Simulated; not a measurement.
W₁₄Se₂₇: single-point calculation (part 2 of 2)

Continued. System: W₁₄Se₂₇ (defect cell, 41 atoms in the cell). Method: DFT, PBE, dispersion d3bj, plane waves, PAW, no spin polarisation; cutoff 420 eV, 2×2×2 k-mesh, Gaussian smearing of 0.01 eV. The structure derives from a Materials Project entry.

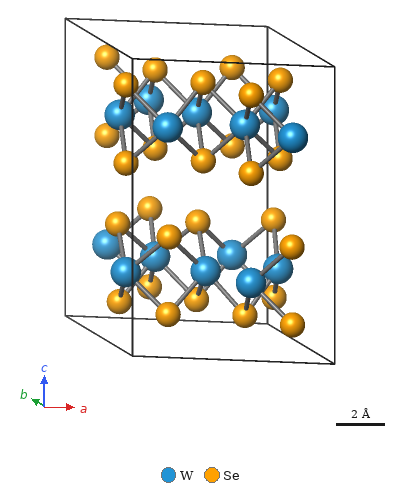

*The input geometry (ball-and-stick view of the cell of the calculation, seen slightly off an axis). An atom can appear more than once, as a periodic image.*

Output, continued:
```
  k-point 0: bands = ["-61.3342", "-61.3293", "-61.3293", "-61.3220", "-61.3140", "-61.3140", "-61.2860", "-61.2776", "-61.2776", "-61.2767", ... 154 levels left out ..., "-25.5714", "-25.5714", "-25.5633", "-25.5515", "-25.5515", "-25.5478", "-25.5478", "-25.5447", "-25.5330", "-25.5330", "-25.5323", "-25.5316", "-25.5316", "-25.5300", "-25.5072", "-25.5070", "-25.5070", "-25.5063", "-25.5063", "-25.5059", "-25.4927", "-25.4855", "-25.4855", "-25.4376", "-25.4376", "-25.4184", "-25.4184", "-2.3227", "-2.0028",
      "-1.1891", "-0.6933", "-0.6834", "-0.6834", "-0.6467", "-0.6467", "-0.6226", "-0.5638", "-0.4441", "-0.4441", "-0.4307", "-0.4307", "-0.4165", "-0.3284", "-0.2842", "-0.2842", "-0.2272", "-0.2272", "-0.1991", "-0.0789", "-0.0170", "-0.0170", "0.0247", "0.0247", "0.0589", "5.7845", "6.7796", "6.9324", "6.9324", "6.9325", "6.9949", "6.9949", "7.0497", "7.1419", "7.2003", "7.2171", "7.2171", "7.3530", "7.3530", "7.7325",
      "7.8769", "7.8796", "7.8796", "7.9221", "7.9221", "7.9570", "7.9570", "7.9787", "7.9787", "7.9807", "7.9946", "8.0571", "8.0571", "8.0620", "8.2201", "8.4743", "8.4743", "8.7247", "8.7464", "8.7464", "8.7875", "8.7875", "8.9016", "9.0308", "9.0308", "9.0358", "9.1388", "9.1791", "9.1791", "9.5170", "9.6043", "9.6043", "9.6297", "9.7684", "9.8273", "9.8273", "10.1038", "10.2026", "10.2026", "10.2598",
      "10.2719", "10.2719", "10.3327", "10.3327", "10.3567", "10.3567", "10.3582", "10.4660", "10.4660", "10.4914", "10.7332", "10.7332", "10.7668", "10.7668", "10.7974", "10.8654", "10.9129", "10.9129", "11.0045", "11.0045", "11.1079", "11.2586", "11.2586", "11.4270", "11.4934", "11.4934", "11.7405", "11.7405", "11.7533", "11.8723", "11.9308", "11.9395", "11.9395", "11.9648", "11.9648", "11.9758", "12.0389", "12.0637", "12.0637", "12.3998",
      "12.9409", "13.9115", "13.9115", "14.1510", "14.1510", "14.2593", "14.3200", "14.3413", "14.3413", "14.9154", "15.0959", "15.0959", "15.1130", "15.1130", "15.2162", "15.2187", "15.2744", "15.2744", "15.2766", "15.3187", "15.3187", "15.3487", "15.3487", "15.3710", "15.3886", "15.3886", "15.4372", "15.4986", "15.4986", "15.5348", "15.5471", "15.5471", "15.5899", "15.6347", "15.6347", "15.7074", "15.7074", "15.8294", "15.8294", "16.1959",
      "16.1959", "16.2193", "16.3046", "16.3046", "16.3653", "16.4443", "16.4443", "16.5932", "16.5932", "16.6289", "16.9750"]
  k-point 1: bands = ["-61.3342", "-61.3293", "-61.3293", "-61.3220", "-61.3140", "-61.3140", "-61.2860", "-61.2776", "-61.2776", "-61.2767", ... 154 levels left out ..., "-25.5714", "-25.5714", "-25.5633", "-25.5515", "-25.5515", "-25.5478", "-25.5478", "-25.5447", "-25.5330", "-25.5330", "-25.5323", "-25.5316", "-25.5316", "-25.5300", "-25.5072", "-25.5070", "-25.5070", "-25.5063", "-25.5063", "-25.5059", "-25.4927", "-25.4855", "-25.4855", "-25.4376", "-25.4376", "-25.4184", "-25.4184", "-2.2426", "-2.1361",
      "-0.9577", "-0.8751", "-0.6336", "-0.6336", "-0.5869", "-0.5869", "-0.5714", "-0.5651", "-0.5587", "-0.5587", "-0.5464", "-0.5464", "-0.5192", "-0.3293", "-0.1497", "-0.1497", "-0.1020", "-0.1020", "-0.1001", "-0.0874", "-0.0874", "-0.0768", "-0.0443", "-0.0443", "0.0086", "6.2186", "6.3367", "6.8653", "7.0648", "7.0664", "7.0664", "7.0721", "7.0721", "7.0751", "7.0894", "7.0894", "7.1096", "7.2823", "7.2823", "7.7049",
      "7.7770", "7.7857", "7.7857", "7.7985", "7.7985", "7.8134", "7.8445", "7.8445", "7.9936", "8.0952", "8.0952", "8.3497", "8.3906", "8.3906", "8.4104", "8.4127", "8.4127", "8.4389", "8.4389", "8.4835", "8.7251", "8.7251", "8.8100", "9.4035", "9.4237", "9.4237", "9.4478", "9.4478", "9.4507", "9.4869", "9.4869", "9.5086", "9.6417", "9.7698", "9.7698", "10.1520", "10.2279", "10.2319", "10.2319", "10.2707",
      "10.2707", "10.2816", "10.2862", "10.2862", "10.3312", "10.3552", "10.3552", "10.3987", "10.4224", "10.4224", "10.4718", "10.6879", "10.6879", "10.8176", "10.8176", "10.8246", "10.8330", "10.8330", "10.8340", "10.8655", "10.8655", "11.0208", "11.2500", "11.2500", "11.4910", "11.4910", "11.6847", "11.7447", "11.7447", "11.8050", "11.9558", "11.9558", "11.9640", "11.9657", "11.9660", "11.9660", "12.0623", "12.0623", "12.1674", "12.7636",
      "12.8046", "13.9416", "13.9416", "14.3451", "14.5045", "14.5045", "14.5160", "14.5261", "14.5261", "14.5636", "14.5636", "14.7152", "14.7152", "14.7568", "14.8375", "15.2421", "15.3441", "15.3441", "15.3485", "15.3485", "15.3488", "15.3582", "15.3582", "15.3629", "15.4073", "15.4433", "15.4433", "15.6246", "15.6246", "15.6672", "15.6672", "15.7907", "15.8173", "15.8173", "15.8704", "15.8704", "15.9125", "15.9125", "15.9193", "15.9380",
      "15.9380", "16.0087", "16.0636", "16.0636", "16.2078", "16.7079", "16.7079", "16.9925", "17.0250", "17.0250", "17.0604"]
  k-point 2: bands = ["-61.3332", "-61.3303", "-61.3295", "-61.3223", "-61.3139", "-61.3137", "-61.2831", "-61.2822", "-61.2785", "-61.2775", ... 154 levels left out ..., "-25.5624", "-25.5606", "-25.5599", "-25.5598", "-25.5523", "-25.5502", "-25.5495", "-25.5487", "-25.5466", "-25.5397", "-25.5394", "-25.5384", "-25.5257", "-25.5222", "-25.5213", "-25.5127", "-25.5120", "-25.4941", "-25.4921", "-25.4843", "-25.4837", "-25.4821", "-25.4786", "-25.4574", "-25.4567", "-25.4342", "-25.4211", "-1.8295", "-1.7904",
      "-1.5326", "-1.4747", "-0.9999", "-0.9550", "-0.9144", "-0.8546", "-0.7403", "-0.6726", "-0.4750", "-0.4574", "-0.4433", "-0.3601", "-0.2442", "-0.1423", "-0.1208", "-0.0825", "-0.0728", "-0.0457", "0.0115", "0.0290", "0.0441", "0.1058", "0.1185", "0.1683", "0.2275", "6.0960", "6.4113", "6.4370", "6.4701", "6.7555", "6.7734", "6.9609", "6.9963", "7.0146", "7.0663", "7.2783", "7.3200", "7.3404", "7.3938", "7.4488",
      "7.4788", "7.6189", "7.6352", "7.6720", "7.7187", "7.7995", "7.8131", "8.0077", "8.0850", "8.1582", "8.3155", "8.3785", "8.4483", "8.5684", "8.5800", "8.6903", "8.7945", "8.8079", "8.8305", "8.8468", "8.8659", "8.9012", "9.0218", "9.0327", "9.0461", "9.1013", "9.2428", "9.2566", "9.3148", "9.4175", "9.4668", "9.5922", "9.6237", "9.6754", "9.7445", "9.7947", "9.9282", "9.9748", "10.0232", "10.0523",
      "10.2668", "10.3170", "10.3523", "10.3976", "10.4645", "10.4935", "10.5605", "10.6101", "10.6377", "10.6931", "10.7397", "10.7845", "10.7881", "10.8029", "10.8294", "10.9125", "10.9300", "10.9519", "11.0615", "11.0852", "11.1437", "11.2537", "11.4208", "11.4771", "11.5565", "11.6104", "11.6961", "11.7450", "11.7493", "11.7778", "11.8143", "11.8563", "11.8794", "11.9166", "12.0392", "12.1120", "12.1828", "12.2122", "12.2785", "12.4374",
      "12.4698", "13.7143", "13.9021", "14.2632", "14.3167", "14.4864", "14.5596", "14.6171", "14.6853", "14.7713", "14.8206", "14.9274", "14.9853", "15.0301", "15.0481", "15.0546", "15.0666", "15.0935", "15.1054", "15.1541", "15.1625", "15.2148", "15.2422", "15.2905", "15.3001", "15.3499", "15.4077", "15.4237", "15.4469", "15.4697", "15.5424", "15.5814", "15.6358", "15.7036", "15.7255", "15.8445", "16.0221", "16.0379", "16.0668", "16.1736",
      "16.2418", "16.2744", "16.3228", "16.3655", "16.4422", "16.5304", "16.5791", "16.6095", "16.6994", "16.8586", "16.9207"]
  k-point 3: bands = ["-61.3332", "-61.3303", "-61.3295", "-61.3223", "-61.3139", "-61.3137", "-61.2831", "-61.2822", "-61.2785", "-61.2775", ... 154 levels left out ..., "-25.5624", "-25.5606", "-25.5598", "-25.5598", "-25.5523", "-25.5503", "-25.5495", "-25.5487", "-25.5466", "-25.5397", "-25.5394", "-25.5384", "-25.5256", "-25.5222", "-25.5212", "-25.5127", "-25.5120", "-25.4941", "-25.4921", "-25.4843", "-25.4837", "-25.4821", "-25.4786", "-25.4574", "-25.4567", "-25.4342", "-25.4211", "-1.7301", "-1.7254",
      "-1.6950", "-1.5908", "-0.9268", "-0.8904", "-0.8782", "-0.7892", "-0.6940", "-0.6817", "-0.6394", "-0.5524", "-0.2871", "-0.2562", "-0.2449", "-0.2257", "-0.1813", "-0.1254", "-0.0649", "-0.0323", "-0.0031", "0.0244", "0.0442", "0.1159", "0.1486", "0.1548", "0.2154", "6.2030", "6.3098", "6.7767", "6.8349", "6.8423", "6.8493", "6.8817", "6.9112", "6.9454", "7.0002", "7.1846", "7.2096", "7.2234", "7.2856", "7.3099",
      "7.3251", "7.3330", "7.3888", "7.6023", "7.7420", "7.7878", "7.8335", "7.8800", "8.0712", "8.3883", "8.4141", "8.4465", "8.4730", "8.4911", "8.5681", "8.6010", "8.6089", "8.7892", "8.8207", "8.9452", "9.0328", "9.0347", "9.1114", "9.1545", "9.1654", "9.2710", "9.3668", "9.5560", "9.5594", "9.6234", "9.6342", "9.6504", "9.6779", "9.7204", "9.7559", "9.7991", "9.8025", "9.8363", "9.9381", "10.0452",
      "10.2153", "10.3517", "10.3580", "10.3763", "10.4029", "10.4190", "10.4779", "10.4878", "10.5673", "10.5958", "10.6606", "10.7121", "10.7791", "10.7964", "10.7994", "10.8099", "10.8314", "10.9371", "11.0222", "11.0561", "11.1493", "11.2946", "11.3728", "11.4007", "11.5042", "11.5826", "11.6047", "11.6300", "11.7277", "11.7539", "11.7580", "11.7710", "12.0051", "12.0242", "12.1149", "12.1499", "12.1962", "12.3021", "12.3405", "12.3424",
      "12.3834", "13.7124", "13.9325", "14.4941", "14.5683", "14.5922", "14.6146", "14.6755", "14.7150", "14.7361", "14.7419", "14.7460", "14.7705", "14.8947", "14.9995", "15.1106", "15.1243", "15.1318", "15.1526", "15.1882", "15.2083", "15.2159", "15.2873", "15.3150", "15.4131", "15.4516", "15.4752", "15.4813", "15.5008", "15.5213", "15.5508", "15.5972", "15.5976", "15.8305", "15.8685", "15.9045", "15.9705", "15.9946", "16.0356", "16.0589",
      "16.1187", "16.2003", "16.3373", "16.3444", "16.4234", "16.4295", "16.4766", "16.6055", "16.8705", "16.9254", "16.9271"]
```

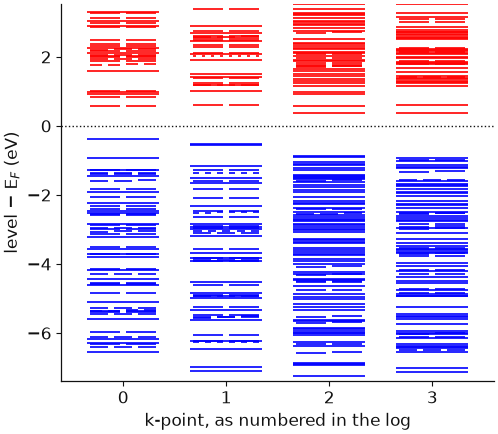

*Kohn–Sham levels near the Fermi level (dotted) at the few k-points that the log prints; levels within 0.02 eV of each other stand side by side.*

Among these points the highest filled and lowest empty levels are 0.77 eV apart, which is the gap on the mesh.

Results in brief:

| quantity | value |
| --- | --- |
| outcome | converged |
| electrons treated | 628 |
| free energy | −293091.5995 eV |
| Fermi energy | 13.327 eV |
| gap on the k-point mesh | 0.77 eV |
| largest force (length of the vector) | 0.010 eV/Å |
| hardware | 4 threads of Intel Xeon (Granite Rapids), 16 GiB of memory available, shared host |
| wall time | 18 s (CPU time 65 s) |
| peak memory | 5.6 GiB |

Remarks:

Settings noted for this run: basis.ecutrho_ratio set to 8. Spin–orbit coupling is left out, which matters for W.
